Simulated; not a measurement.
# MoSi₂: 7 runs along one coordinate

System: MoSi₂ (3 atoms in the cell).
Method: DFT PBE, scalar-relativistic, plane waves, PAW, no spin polarisation.

The 7 runs differ only in the geometry, by a shift of atoms along one path in a fixed cell. The shift s is measured from run 4: Si1 moves along the Cartesian direction (0.71, 0.71, 0.00), and Si2 and Mo3 with it in fixed proportion. The structure derives from an entry of the Crystallography Open Database.

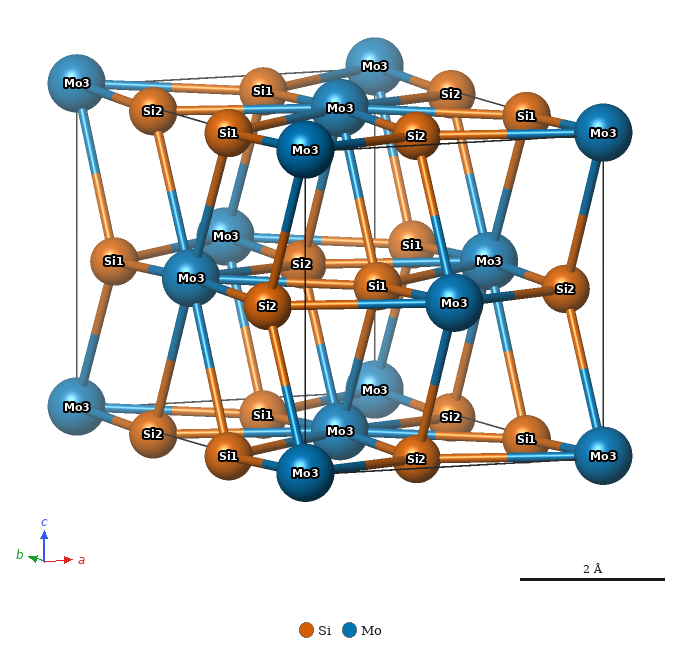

Figure 1. The structure of run 4 (ball-and-stick view of the cell 4 times as large as that of the calculation, set on its symmetry axes, seen slightly off an axis; atoms are numbered from 1 in the order of the input).

## Input of run 4
```yaml
crystal:
  lattice:
    - [-1.608423697, 1.608423697, 3.9365099589]
    - [1.608423697, -1.608423697, 3.9365099589]
    - [1.608423697, 1.608423697, -3.9365099589]
  atoms:
    - { symbol: Si, position: [0.3460898142, 0.3460898142, 0.0219813592] }
    - { symbol: Si, position: [0.675891545, 0.675891545, 0.0219813592] }
    - { symbol: Mo, position: [-0.0064340435, -0.0064340435, -0.012868087] }
basis:
  ecutwfc: 420
kpoints:
  mp_grid: { grid: [20, 20, 20] }
hamiltonian:
  xc: pbe
scf:
  occupations: { method: gaussian, width: 0.15 }
output:
  forces: true
  stress: true
  eigenvalues: true
```

Command:
```bash
dft run input.yaml --threads 2 --pin off --max-ram 5120MiB --backend cpu --events-out ev --progress --plain --runs-dir out
```

Lattice vectors (Å) and fractional positions of run 4:
```
  -1.608424    1.608424    3.936510
   1.608424   -1.608424    3.936510
   1.608424    1.608424   -3.936510
Si  0.346090  0.346090  0.021981
Si  0.675892  0.675892  0.021981
Mo -0.006434 -0.006434 -0.012868
```

Run 2 differs from it as follows:
```diff
-    - { symbol: Si, position: [0.3460898142, 0.3460898142, 0.0219813592] }
-    - { symbol: Si, position: [0.675891545, 0.675891545, 0.0219813592] }
-    - { symbol: Mo, position: [-0.0064340435, -0.0064340435, -0.012868087] }
+    - { symbol: Si, position: [0.3131177754, 0.3131177754, -0.0439627184] }
+    - { symbol: Si, position: [0.6429195062, 0.6429195062, -0.0439627184] }
+    - { symbol: Mo, position: [0.012868087, 0.012868087, 0.025736174] }
```

## Results, with one run withheld

| run | shift s of Si1 (Å) | free energy per atom, from the lowest run given (meV) | pressure (GPa) | force along the path (eV/Å) |
| --- | --- | --- | --- | --- |
| 1 | −0.2500 | 174.08 | 7.05 | 5.913 |
| 2 | −0.1500 | ? | ? | ? |
| 3 | −0.0250 | 0.00 | 0.12 | −0.585 |
| 4 | 0.0000 | 7.36 | 0.44 | −1.185 |
| 5 | 0.0250 | 19.83 | 0.98 | −1.816 |
| 6 | 0.0750 | 61.53 | 2.72 | −3.227 |
| 7 | 0.1250 | 128.99 | 5.37 | −4.925 |

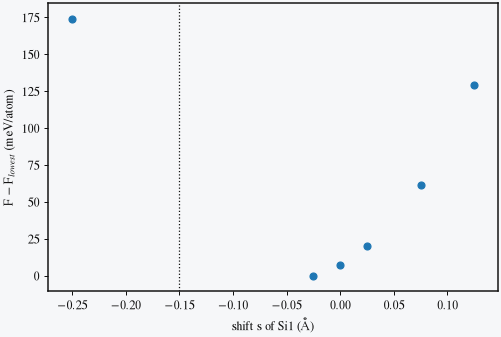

Figure 2. Free energy per atom of the runs given; the dotted line marks run 2.

Estimate the energy of run 2 from the others.

A cubic polynomial in the coordinate, fitted to the 6 runs given, misses them by at most 0.43 meV per atom. With x = s + 0.0083, it reads F = 4.2089 + 306.52 x + 4523.7 x² + 1438.8 x³ (meV per atom). At run 2 it gives 47.51 meV per atom, and the run itself gives 37.75. The slope of the fit gives a force −dF/ds of 2.666 eV/Å along the path (summed over the atoms that move), and the printed forces give 2.492 eV/Å. The fit has its minimum at s = −0.0427 Å.

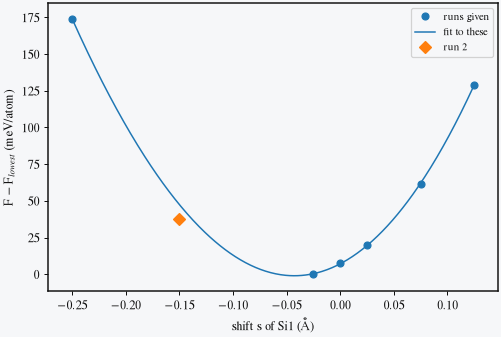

Figure 3. The fit and the withheld run.

## Output, shortened to warnings, some set-up lines, iterations and results (run 2)
```
Basis set: ecut = 420 eV, 793 PW (Γ), exchange–correlation on 64×64×64 points (8 copies of the dense FFT grid, shifted against one another)
Symmetry: 4 space group operations
k-points: 1166 of 8000 (time reversal used)
Initial density: superposition of atomic densities (neutral atoms: chi_scale 0, normalization atom), corrected by the library's trained network
[...]
SCF iter   1: F=—  HF=-6229.006788 eV  |F-HF|=—  |Δ(HF+E_count)|=         —  Δρ=4.10e-3  dr2=5.25e-3  ethr=1.77e-3  ⟨swp⟩=5.0  Hψ=97869  notcnv=0
SCF iter   2: F=—  HF=-6229.006437 eV  |F-HF|=—  |Δ(HF+E_count)|=   3.51e-4  Δρ=2.23e-3  dr2=1.63e-3  ethr=2.39e-5  ⟨swp⟩=1.3  Hψ=27479  notcnv=0
SCF iter   3: F=—  HF=-6229.006255 eV  |F-HF|=—  |Δ(HF+E_count)|=   1.82e-4  Δρ=3.61e-4  dr2=9.15e-5  ethr=7.42e-6  ⟨swp⟩=2.7  Hψ=29626  notcnv=0
SCF iter   4: F=—  HF=-6229.006240 eV  |F-HF|=—  |Δ(HF+E_count)|=   1.47e-5  Δρ=1.22e-4  dr2=4.74e-6  ethr=4.16e-7  ⟨swp⟩=2.3  Hψ=23218  notcnv=0
SCF iter   5: F=—  HF=-6229.006239 eV  |F-HF|=—  |Δ(HF+E_count)|=   7.46e-7  Δρ=2.30e-5  dr2=2.21e-7  ethr=2.15e-8  ⟨swp⟩=2.1  Hψ=24797  notcnv=0
SCF iter   6: F=-6229.006239 eV  HF=-6229.006239 eV  |F-HF|=2.62e-10  |Δ(HF+E_count)|=   1.37e-8  Δρ=4.18e-6  dr2=4.63e-9  ethr=4.55e-10  ⟨swp⟩=4.5  Hψ=64823  notcnv=0
SCF 1 converged in 6 iterations: F = -6229.006239 eV  dr2 = 4.63e-9
SCF converged after 6 iterations
Free energy (F): -6229.006239 eV
Harris-Foulkes:  -6229.006239 eV  (|F-HF|=2.62e-10)
Internal energy: -6229.003527 eV  (E = F + TS)
E sigma→0 (E₀):  -6229.004883 eV
Entropy (-TS):   -0.002712 eV (-0.904 meV/atom)
Fermi energy:    15.723261 eV
--- Per-component energies (eV) ---
  E_band       = -51.136099
  E_kinetic    = 530.728776
  E_local      = -1161.707882  (includes V_loc(G=0)·N_el)
  E_nonlocal   = 192.806848
  E_hartree    = 432.244667
  E_xc         = -298.229709
  E_vxc        = -328.488588  (∫ρ·V_xc dr)
  E_paw        = -4226.785689  (= ΣΔE_a)
  E_vpaw       = -148.963521  (= ΣTr[D̂ρ^β])
  E_aug_tail   = 0.000057  (compensation charges beyond the density's cutoff)
  E_ewald      = -1698.060595
  E_smearing   = -0.002712  (= −TS)
  E_closure    = 0.000000  (closes the sum)
  Σ components = -6229.006239   (vs F -6229.006239, Δ=0.00e0)
--- Forces (eV/Å), atoms counted from 1 ---
  atom   1  Si     0.55567288     0.55567288    -0.14019942
  atom   2  Si     0.55567288     0.55567288     0.14019942
  atom   3  Mo    -1.11134957    -1.11134957     0.00000000
  max |Σ_I F_I| component: 3.81e-6 eV/Å
--- Stress (GPa, compression-positive) ---
        1.959229       2.233668      -0.000000
        2.233668       1.959229       0.000000
       -0.000000       0.000000       1.296889
  P = ⅓ Tr σ = 1.7384 GPa (17.384 kbar)
```

Cost: 7 timed runs behind this (PBE single point; inputs of 3 atoms) took 33 to 35 s of wall time each (median 34 s), on 2 threads of Arm Neoverse V1. The hosts were shared with other jobs. The program was a development build.
